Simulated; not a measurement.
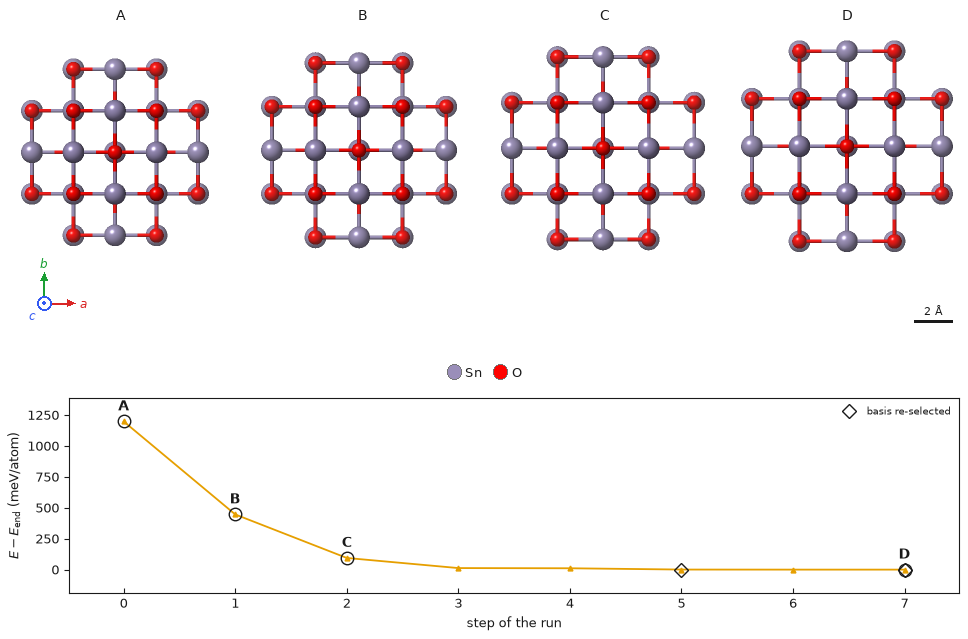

Frames of a relaxation of a crystal of SnO (a generated structure, set up in Fm-3m) (coarse preliminary run), marked on the history of the run. The picture is a ball-and-stick view of the conventional cell (4 times the calculation's cell), seen along the c axis. Lengths and directions refer to the drawn axes.

Case: Ni → Sn on all its sites, cell and atoms relaxed.

All numbers below come from DFT r2SCAN, scalar-relativistic, plane waves, PAW.

The input:
```yaml
crystal:
  lattice:
    - [0.0, 2.216967364, 2.216967364]
    - [2.216967364, 0.0, 2.216967364]
    - [2.216967364, 2.216967364, 0.0]
  atoms:
    - { symbol: Sn, position: [0.0, 0.0, 0.0] }
    - { symbol: O, position: [0.5, 0.5, 0.5] }
basis:
  ecutwfc: 500
kpoints:
  mp_grid: { grid: [8, 8, 8] }
hamiltonian:
  xc: r2scan
scf:
  occupations: { method: gaussian, width: 0.1 }
output:
  forces: true
  stress: true
  eigenvalues: true
relax:
  adjacent_minimum: "off"
  f_tol: 0.05
  max_steps: 60
  cell: { stress_tol: 0.5 }
```

Command:
```bash
dft run input.yaml --threads 1 --pin off --max-ram 2560MiB --backend cpu --events-out ev --progress --plain --runs-dir out
```

Describe the path.

No atom moves by more than 0.005 Å relative to the cell. The volume changes by +49.7 %, with a = b = c 4.434 → 5.072 Å (+14.4 %). Among the contacts that change: Sn1–O2 2.217 → 2.536 Å. The space group stays Fm-3m (No. 225). After 5 accepted moves (7 points after the start) the energy has fallen by 1198 meV per atom. All forces vanish by symmetry, so only the cell relaxes. The pressure goes from 101.20 to 0.10 GPa. At 2 points the geometry stayed and the basis and grid were re-selected for the new cell (energy shift of 10.4 meV per atom at most each time). Cost: 28 s on 1 thread of AMD EPYC 7R43 64-Core Processor (Zen 3) (shared host), peak memory 0.41 GiB. Energy changes below include the shifts from bases selected anew. From step 0 to 1: volume +15.3 %, energy −752 meV per atom. From step 1 to 2: volume +14.6 %, energy −352 meV per atom. From step 2 to 7: volume +13.3 %, energy −94.3 meV per atom.
